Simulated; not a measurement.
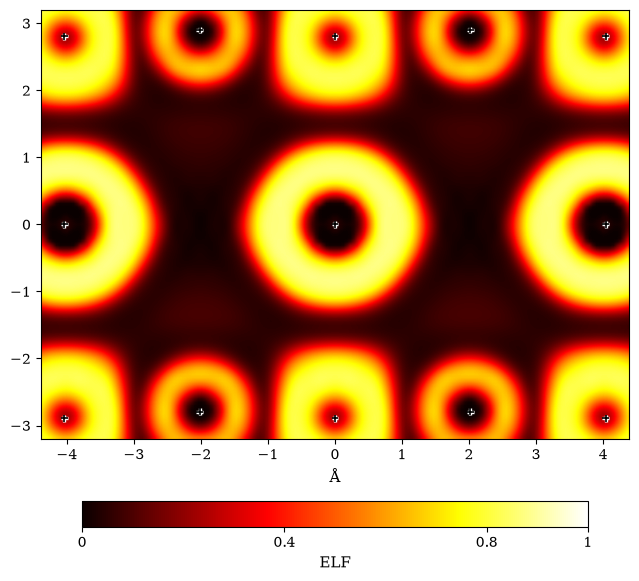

The electron localisation function on a plane through atoms (crosses mark nuclei in the plane).

Level of theory: DFT, PBEsol, PAW with the program's default frozen-core files, scalar-relativistic.

Candidates:
A. IrO2, a = 4.48 Å, b = 4.48 Å, c = 3.14 Å, α = 90.00°, β = 90.00°, γ = 90.00°. Space group P4₂/mnm; not relaxed (largest force 0.6 eV/Å); computed without spin polarisation.
B. BaTiO3, a = 4.04 Å, b = 4.04 Å, c = 4.02 Å, α = 90.00°, β = 90.00°, γ = 90.00°. Space group P4mm; changed on purpose from its base cell (equal xx and yy strain of +1 %, PAW files); not relaxed (largest force 0.5 eV/Å); computed pressure about −7 GPa in this cell; computed without spin polarisation.
C. CuCl, a = 3.92 Å, b = 3.92 Å, c = 6.44 Å, α = 90.00°, β = 90.00°, γ = 120.00°. Space group P6₃mc; computed pressure about −6 GPa in this cell; computed without spin polarisation.

Question: Which system is this?

Answer: Candidate B: BaTiO3 on the (101) plane of the conventional cell, which holds Ba, Ti and O. Ba–O (2.81 Å): the ELF is about 0.15 at the midpoint (an ionic contact with no shared pair). Ti–O (2.02 Å): the ELF peaks at about 0.80 in the valence shell of O, 0.6 Å from its nucleus, and is about 0.20 at the midpoint (no shared electron pair shows on this line).

Time and hardware: 3 timed runs behind this (inputs of 4 to 6 atoms) needed 3.2 to 22 s of wall time each, on 1 to 2 threads of Arm Neoverse V2 or Intel Xeon 6975P-C (Granite Rapids). Launch command of the longest: `dft run input.yaml --threads 1 --pin off --max-ram 6144MiB --backend cpu --events-out ev --progress --plain --runs-dir out`. The hosts were shared, and the program was a development build.
